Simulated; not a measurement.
**ZrCl₂: a failed or faulty run and its cure**

System: ZrCl₂ (R3m, 3 atoms in the cell).
Method of the first run: DFT, PBE, dispersion d3bj, plane waves, PAW.

The structure derives from an entry of the Crystallography Open Database. Text and figures count atoms from 1; the logs count them from 0 in places.

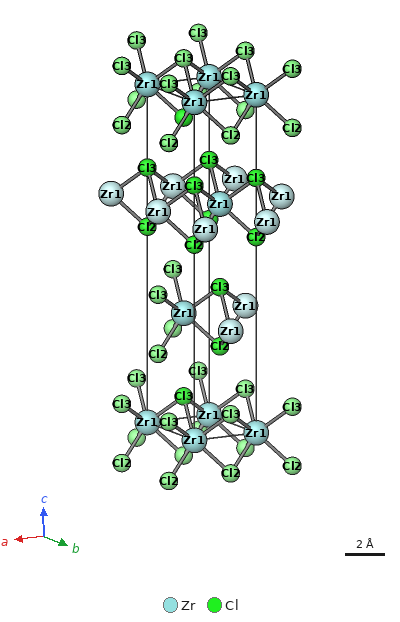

Fig. 1: The structure as given in the input (ball-and-stick view of the cell 3 times as large as that of the calculation, set on its symmetry axes, seen at an oblique angle; neighbours outside the cell are drawn fainter; atoms are numbered from 1 in the order of the input). Near neighbours in the crystal (not all of them lie inside the picture): Zr has 6 Cl at 2.58 to 2.59 Å; Cl has 3 Zr at 2.58 to 2.59 Å.

**Input, the first run**
```yaml
crystal:
  lattice:
    - [1.6910004513, 0.9762995657, 6.46]
    - [-1.6910004513, 0.9762995657, 6.46]
    - [0.0, -1.9525991315, 6.46]
  atoms:
    - { symbol: Zr, position: [0.0, 0.0, 0.0] }
    - { symbol: Cl, position: [0.579, 0.579, 0.579] }
    - { symbol: Cl, position: [0.754, 0.754, 0.754] }
basis:
  ecutwfc: 420
kpoints:
  mp_grid: { grid: [9, 9, 9] }
hamiltonian:
  xc: pbe
  dispersion: d3bj
scf:
  occupationss: { method: gaussian, width: 0.02 }
  max_iter: 50
output:
  forces: true
  eigenvalues: true
  stress: true
relax:
  adjacent_minimum: "off"
  f_tol: 0.005
  max_steps: 80
  cell: { stress_tol: 0.05 }
```

Launched with:
```bash
dft run input.yaml --threads 1 --pin off --max-ram 2560MiB --backend cpu --events-out ev --progress --plain --runs-dir out
```

Hardware: 1 thread of Arm Neoverse V1, 24 GiB of memory available, shared host.

**Output (the first run)**
```
Error: YAML parse error: error: line 18 column 3: unknown field `occupationss`, expected one of max_iter, algorithm, n_extra_bands, self_checks, convergence, lower_state_search, omitted_lower_state_checks, lower_solution_reach, mixing, occupations, eigensolver, initial_density, exx
  --> <input>:18:3
   |
16 |   dispersion: d3bj
17 | scf:
18 |   occupationss: { method: gaussian, width: 0.02 }
   |   ^ unknown field `occupationss`, expected one of max_iter, algorithm, n_extra_bands, self_checks, convergence, lower_state_search, omitted_lower_state_checks, lower_solution_reach, mixing, occupations, eigensolver, initial_density, exx
19 |   max_iter: 50
20 | output:
   |
```

Question: Diagnose this run and give a change of the input that cures it.

Answer: The input was spoiled on purpose: a misspelt key (`scf.occupations`). The program refused the input: “YAML parse error: error: line 18 column 3: unknown field `occupationss`, expected one of max_iter, algorithm, n_extra_bands, self_checks, convergence, lower_state_search, omitted_lower_state_checks, lower_solution_reach, mixing, occupations, eigensolver, initial_density, exx --> <input>:18:3 | 16 | dispersion: d3bj 17 …”

A run of the same system that converges differs from this input as follows (lines with − go, lines with + come):
```diff
-  occupationss: { method: gaussian, width: 0.02 }
-  max_iter: 50
+  occupations: { method: gaussian, width: 0.02 }
```

**Output, shortened to warnings, some set-up lines, iterations and results (the second run)**
```
Basis set: ecut = 420 eV, 1245 PW (Γ), FFT grids on a1−a3, a2−a3, a3, exchange–correlation on 48×48×96 points (8 copies of the dense FFT grid, shifted against one another)
Symmetry: 6 space group operations
k-points: 85 of 729 (time reversal used)
Initial density: superposition of atomic densities (neutral atoms: chi_scale 0, normalization atom), corrected by the library's trained network
[...]
SCF iter   1: F=—  HF=-6348.764965 eV  |F-HF|=—  |Δ(HF+E_count)|=         —  Δρ=4.12e-3  dr2=2.07e-2  ethr=1.77e-3  ⟨swp⟩=6.1  Hψ=7767  notcnv=0
SCF iter   2: F=—  HF=-6348.767363 eV  |F-HF|=—  |Δ(HF+E_count)|=   2.40e-3  Δρ=3.19e-3  dr2=2.16e-2  ethr=7.96e-5  ⟨swp⟩=3.4  Hψ=3262  notcnv=0
SCF iter   3: F=—  HF=-6348.763098 eV  |F-HF|=—  |Δ(HF+E_count)|=   4.27e-3  Δρ=1.19e-3  dr2=3.25e-4  ethr=7.96e-5  ⟨swp⟩=2.0  Hψ=2362  notcnv=0
SCF iter   4: F=—  HF=-6348.763775 eV  |F-HF|=—  |Δ(HF+E_count)|=   6.77e-4  Δρ=2.02e-4  dr2=2.76e-5  ethr=1.25e-6  ⟨swp⟩=2.0  Hψ=2591  notcnv=0
SCF iter   5: F=—  HF=-6348.763774 eV  |F-HF|=—  |Δ(HF+E_count)|=   5.74e-7  Δρ=4.53e-5  dr2=1.38e-6  ethr=1.06e-7  ⟨swp⟩=2.7  Hψ=2484  notcnv=0
[... 35 lines ...]
SCF iter   3: F=—  HF=-6348.766353 eV  |F-HF|=—  |Δ(HF+E_count)|=   3.12e-9  Δρ=1.35e-6  dr2=8.77e-10  ethr=4.57e-12  ⟨swp⟩=2.0  Hψ=2040  notcnv=0
SCF iter   4: F=—  HF=-6348.766353 eV  |F-HF|=—  |Δ(HF+E_count)|=  2.70e-10  Δρ=4.08e-7  dr2=1.68e-10  ethr=3.37e-12  ⟨swp⟩=2.0  Hψ=2038  notcnv=0
SCF iter   5: F=-6348.766353 eV  HF=-6348.766353 eV  |F-HF|=2.73e-12  |Δ(HF+E_count)|=  8.19e-12  Δρ=1.12e-7  dr2=3.34e-12  ethr=1.00e-12  ⟨swp⟩=4.5  Hψ=7044  notcnv=0
SCF 5 converged in 5 iterations: F = -6348.766353 eV  dr2 = 3.34e-12
relax step   5: F+E_penalty+E_count = -6348.76635343 eV  Δ(F+E_penalty+E_count) = +4.556e-5 eV  max|allowed force component| = 1.413e-3 eV/Å  Δτ_max = 0.0000 Å  P = -0.004 …
basis re-selected at this cell: Δ(F+E_penalty+E_count) = +4.556e-5 eV, ΔP = -0.001 GPa vs the last step (what re-selecting the basis moved, of the pressure what is left beyond the Pulay correction that the steps carried, after the strain that the cell walked since its last selection, with what the …
SCF converged after 5 iterations
Free energy (F): -6348.766353 eV
Harris-Foulkes:  -6348.766353 eV  (|F-HF|=2.73e-12)
Internal energy: -6348.766353 eV  (E = F + TS)
E sigma→0 (E₀):  -6348.766353 eV
Fermi energy:    10.111021 eV
--- Per-component energies (eV) ---
  E_band       = -151.226455
  E_kinetic    = 658.996572
  E_local      = -1435.464013  (includes V_loc(G=0)·N_el)
  E_nonlocal   = 136.522508
  E_hartree    = 499.930005
  E_xc         = -377.515981
  E_vxc        = -437.287460  (∫ρ·V_xc dr)
  E_paw        = -4272.500218  (= ΣΔE_a)
  E_vpaw       = -73.854239  (= ΣTr[D̂ρ^β])
  E_aug_tail   = 0.000205  (compensation charges beyond the density's cutoff)
  E_ewald      = -1557.785291
  E_disp       = -0.950141  (pairwise vdW)
  E_smearing   = -0.000000  (= −TS)
  E_closure    = -0.000000  (closes the sum)
  Σ components = -6348.766353   (vs F -6348.766353, Δ=0.00e0)
--- Forces (eV/Å), atoms counted from 1 ---
  atom   1  Zr    -0.00000000     0.00000000    -0.00141273
  atom   2  Cl     0.00000000    -0.00000000     0.00121926
  atom   3  Cl     0.00000000    -0.00000000     0.00019545
  max |Σ_I F_I| component: 1.98e-6 eV/Å
--- Stress (GPa, compression-positive) ---
        0.000115       0.000000       0.000000
        0.000000       0.000115       0.000000
        0.000000       0.000000      -0.012986
  P = ⅓ Tr σ = -0.0043 GPa (-0.043 kbar)
--- Relaxed structure (4 steps of the walk, 3 accepted, 1 SCFs on fresh bases) ---
  F+E_penalty+E_count = -6348.76635343 eV   max|allowed force component| = 1.413e-3 eV/Å   (the final SCF, on the basis selected at the relaxed cell)
  cell:  # Å, volume = 63.4514 Å³
    - [1.6873591237113252, 0.9741972442777073, 6.433325533796263]
    - [-1.6873591237113252, 0.9741972442777073, 6.433325533796263]
    - [0.0, -1.9483944886052076, 6.4333255337887225]
  atoms:
[...]
```

**The two runs side by side**

| quantity | the first run | the second run |
| --- | --- | --- |
| outcome | refused | converged |
| free energy per atom (eV) | – | −2116.2555 |
| gap on the mesh (eV) | – | 0.82 |
| pressure (GPa) | – | 0.00 |
| volume per atom (Å³) | – | 21.15 |
| largest force (eV/Å) | – | 0.001 |
| SCF iterations | – | 35 |
| irreducible k-points | – | 85 |
